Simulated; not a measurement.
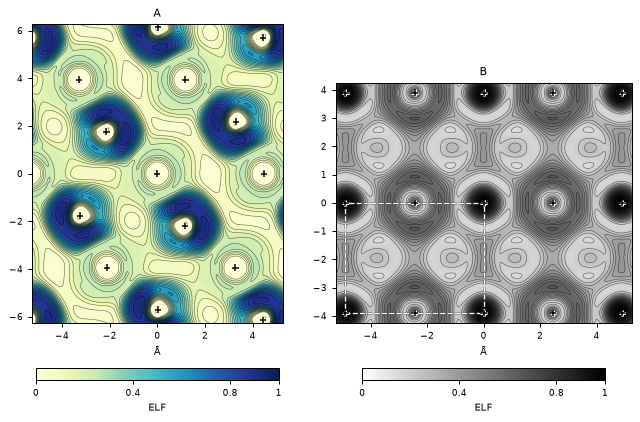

The ELF of 2 systems, each on a plane through atoms (crosses mark nuclei in the plane).

These are results of an electronic-structure code, DFT PBEsol, scalar-relativistic, plane waves, PAW, not measurements.

System 1: Co3Si, the (010) plane of the conventional cell. Space group P6₃/mmc; a cell that goes back to a database of computed crystals (as listed there, or changed since), not necessarily the ambient phase; computed without spin polarisation.

System 2: InP3, the (110) plane of the conventional cell. Space group R-3m; changed on purpose from its base cell (strain -0.080 along x and y, +0.000 along z, atoms carried along); not relaxed (largest force 1.8 eV/Å); computed pressure about 23 GPa in this cell.

```cif
data_structure
_symmetry_space_group_name_H-M 'P 1'
_symmetry_Int_Tables_number 1
_cell_length_a 6.8356
_cell_length_b 6.8356
_cell_length_c 9.8381
_cell_angle_alpha 90.000
_cell_angle_beta 90.000
_cell_angle_gamma 120.000
_cell_volume 398.10
loop_
_atom_site_label
_atom_site_type_symbol
_atom_site_fract_x
_atom_site_fract_y
_atom_site_fract_z
_atom_site_occupancy
In1 In 0.00000 0.00000 0.27328 1
In2 In 0.66667 0.33333 0.60661 1
In3 In 0.33333 0.66667 0.93995 1
In4 In 0.66667 0.33333 0.06005 1
In5 In 0.33333 0.66667 0.39339 1
In6 In 0.00000 0.00000 0.72672 1
P1 P 0.51784 0.48216 0.27687 1
P2 P 0.18451 0.81549 0.61020 1
P3 P 0.85117 0.14883 0.94354 1
P4 P 0.51784 0.03568 0.27687 1
P5 P 0.18451 0.36901 0.61020 1
P6 P 0.85117 0.70235 0.94354 1
P7 P 0.96432 0.48216 0.27687 1
P8 P 0.63099 0.81549 0.61020 1
P9 P 0.29765 0.14883 0.94354 1
P10 P 0.14883 0.85117 0.05646 1
P11 P 0.81549 0.18451 0.38980 1
P12 P 0.48216 0.51784 0.72313 1
P13 P 0.70235 0.85117 0.05646 1
P14 P 0.36901 0.18451 0.38980 1
P15 P 0.03568 0.51784 0.72313 1
P16 P 0.14883 0.29765 0.05646 1
P17 P 0.81549 0.63099 0.38980 1
P18 P 0.48216 0.96432 0.72313 1
```

Question: Which map belongs to which system?

Answer: Panel A is system 2, InP3: the plane holds In and P. In–P (2.47 Å): the ELF peaks at about 0.90 in the valence shell of P, 0.8 Å from its nucleus, and is about 0.50 at the midpoint. Panel B is system 1, Co3Si: the plane holds Co and Si.

Cost: of two timed runs behind this (PBEsol single point; inputs of 8 atoms), the shorter took 2 s of wall time and the longer 7 s, on 2 threads of AMD EPYC 9R45 (Zen 5). Launch command: `dft run input.yaml --threads 2 --pin off --max-ram 5120MiB --backend cpu --events-out ev --progress --plain --runs-dir out`. The hosts were shared, so the times are rough. The program was a development build.
